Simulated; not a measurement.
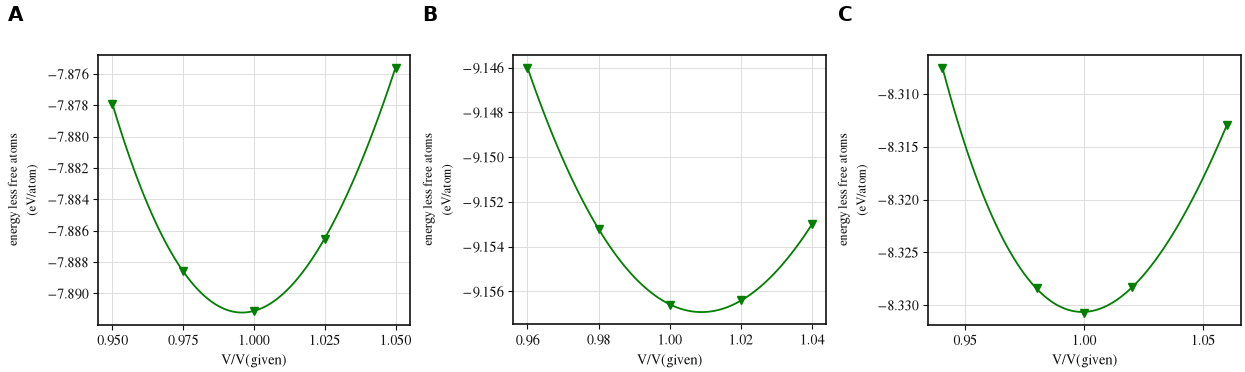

Each panel shows the energy less free atoms against V/V(given) for one of these solids: Fe, Pm-3m (No. 221), 13.3 Å³/atom; FeO, R-3m (No. 166), 10.0 Å³/atom; GdCu, Pm-3m (No. 221), 21.5 Å³/atom.

Calculation: periodic Kohn-Sham DFT of a crystal at fixed atoms, scaled to the stated factor times the given cell; pressure positive in compression, energy less spherical unpolarised free atoms. Level: PBE, collinear spin. The state reached is ferromagnetic.

Which panel belongs to which solid?

A is FeO (energy less free atoms from −7.8911 eV/atom to −7.8756 eV/atom, V0 9.995 Å³/atom, B0 186 GPa); B is GdCu (energy less free atoms from −9.1566 eV/atom to −9.1460 eV/atom, V0 21.67 Å³/atom, B0 64 GPa); C is Fe (energy less free atoms from −8.3307 eV/atom to −8.3075 eV/atom, V0 13.27 Å³/atom, B0 137 GPa).

For Fe, limits of the calculation: the moment on Fe can depend on the start.

For FeO, limits of the calculation: semilocal functional can close the gap of open d or f salts; the moment on Fe can depend on the start; the atomic fractions, and in a volume scan the shape, are frozen while scaling, which makes layered, chain and framework solids too stiff.

For GdCu, limits of the calculation: no spin-orbit coupling on heavy atoms; open f shell, the state may not be the lowest.

Timing: 15 timed runs behind this took 23 to 83 s of wall time each (median 27 s), on one thread (processor not recorded). The program was a development build.
